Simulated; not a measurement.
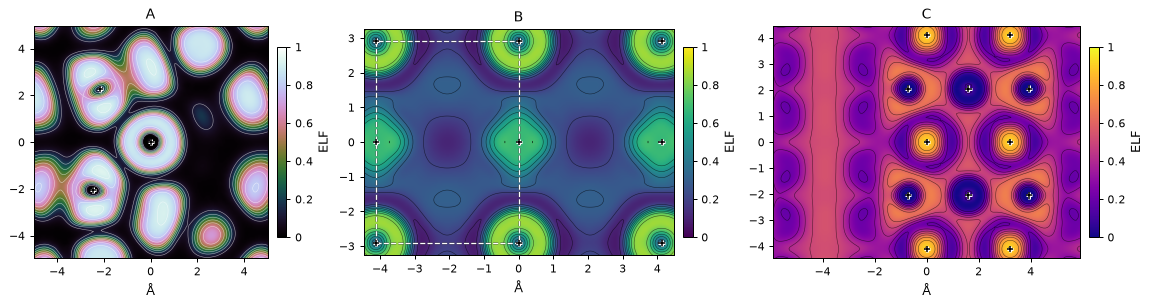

The electron localisation function of 3 systems, each on a plane through atoms (crosses mark nuclei in the plane).

All numbers below come from an electronic-structure code, DFT PBE, scalar-relativistic, plane waves, PAW.

System 1: Mn$_{2}$AlB$_{2}$, the (101) plane of the conventional cell. Space group Cmmm; not relaxed (largest force 0.5 eV/Å); computed pressure about −6 GPa in this cell; spin-polarised.

System 2: BaS$_{2}$, the (011) plane of the conventional cell. Space group C2/c.

```
Ba S
1.0
     9.29900    0.00000    0.00000
     0.00000    4.73600    0.00000
    -4.27315    0.00000    7.91292
Ba S
4 8
Direct
  0.00000 0.14460 0.75000
  0.50000 0.64460 0.75000
  0.00000 0.85540 0.25000
  0.50000 0.35540 0.25000
  0.16030 0.35450 0.52060
  0.66030 0.85450 0.52060
  0.33970 0.85450 0.97940
  0.83970 0.35450 0.97940
  0.33970 0.14550 0.47940
  0.83970 0.64550 0.47940
  0.16030 0.64550 0.02060
  0.66030 0.14550 0.02060
```

System 3: YPt$_{3}$, the (110) plane of the conventional cell. Space group Pm-3m; computed without spin polarisation.

```xyz
4
Lattice="4.1222 0.0000 0.0000 0.0000 4.1222 0.0000 0.0000 0.0000 4.1222" Properties=species:S:1:pos:R:3 pbc="T T T"
Y     0.0000    0.0000    0.0000
Pt    0.0000    2.0611    2.0611
Pt    2.0611    0.0000    2.0611
Pt    2.0611    2.0611    0.0000
```

Question: Which map belongs to which system?

Answer: Panel A is system 2, BaS$_{2}$: the plane holds Ba and S. Ba–S (3.15 Å): the ELF peaks at about 0.85 in the valence shell of S, 0.8 Å from its nucleus, and drops to about 0.10 between the two atoms: a closed-shell, largely ionic contact. Panel B is system 3, YPt$_{3}$: the plane holds Y and Pt. Y–Pt (2.91 Å): the ELF is about 0.20 at the midpoint (no localised pair shows between them). Panel C is system 1, Mn$_{2}$AlB$_{2}$: the plane holds Mn, Al and B. Mn–B (2.17 Å): the ELF peaks at about 0.65 in the valence shell of B, 0.8 Å from its nucleus, and is about 0.30 at the midpoint.

Wall-clock times: PBE single point (2 runs, 5 to 6 atoms), 31 to 76 s each; PBE cell relaxation (4 atoms), 64 s. They ran on one thread of Arm Neoverse V1. Launch command: `dft run input.yaml --threads 1 --pin off --max-ram 2560MiB --backend cpu --events-out ev --progress --plain --runs-dir out`. Each time covers all that its run computed. The hosts were shared, and the program was a development build.
